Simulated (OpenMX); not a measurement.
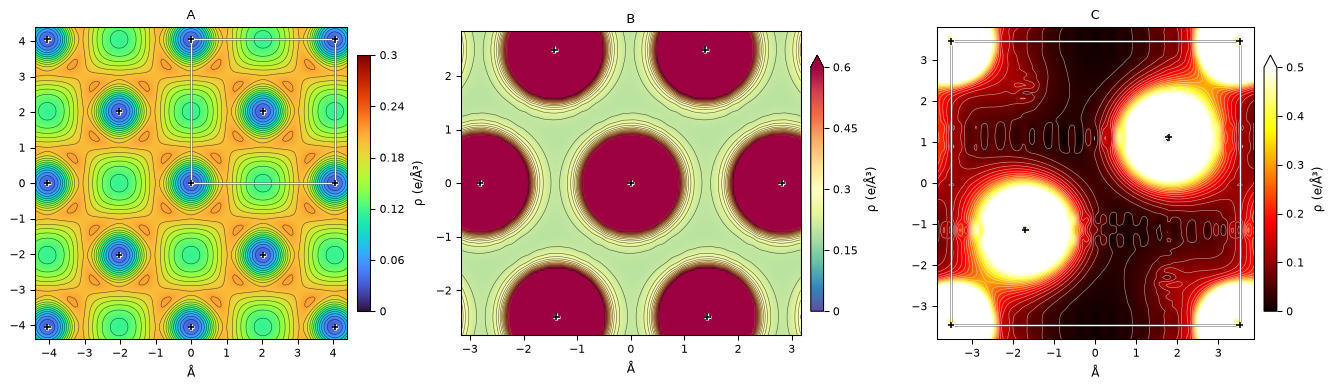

The valence charge density (pseudo) of 3 systems, each on a plane through atoms (crosses mark nuclei in the plane).

Theory: OpenMX 3.8.5, Kohn-Sham DFT of a periodic cell, PBE, OpenMX 2013 PBE set.

System 1: Ti, the (001) plane of the conventional cell. Space group P-1; changed on purpose from its base cell (cell strained at random at fixed volume); computed pressure about 3 GPa in this cell.

System 2: Al, the (100) plane of the conventional cell. Space group Fm-3m.

System 3: HfTe2, the (110) plane of the conventional cell. Space group P1; a structure from a database of computed crystals, not necessarily the ambient phase; changed on purpose from its base cell (atoms moved at random by about 0.05 A); not relaxed (largest force 0.5 eV/Å).

```yaml
crystal:
  lattice:
    - [3.99240, 0.00000, 0.00000]
    - [-1.99620, -3.45752, 0.00000]
    - [0.00000, 0.00000, -7.03236]
  atoms:
    - { symbol: Hf, position: [0.99519, 0.99464, 0.99723] }
    - { symbol: Te, position: [0.32754, 0.65777, 0.25455] }
    - { symbol: Te, position: [0.65168, 0.32820, 0.75180] }
```

> Match each panel to its system.

Panel A is system 2, Al: the plane holds Al. Al–Al (2.86 Å): ρ at the midpoint is about 0.2 e/Å³. Panel B is system 1, Ti: the plane holds Ti. Ti–Ti (2.81 Å): the density is about 0.21 e/Å³ at the midpoint. Panel C is system 3, HfTe2: the plane holds Hf and Te. Hf–Te (2.91 Å): ρ at the midpoint is about 0.33 e/Å³.

Timing: 3 timed runs behind this (PBE single point) took 15 s to 2.5 min of wall time each, on one thread of Arm Neoverse V1 or Intel Xeon 6975P-C (Granite Rapids). Launch command of the longest: `openmx HfTe2.dat -nt 1 > HfTe2.std`. The hosts were shared with other jobs.
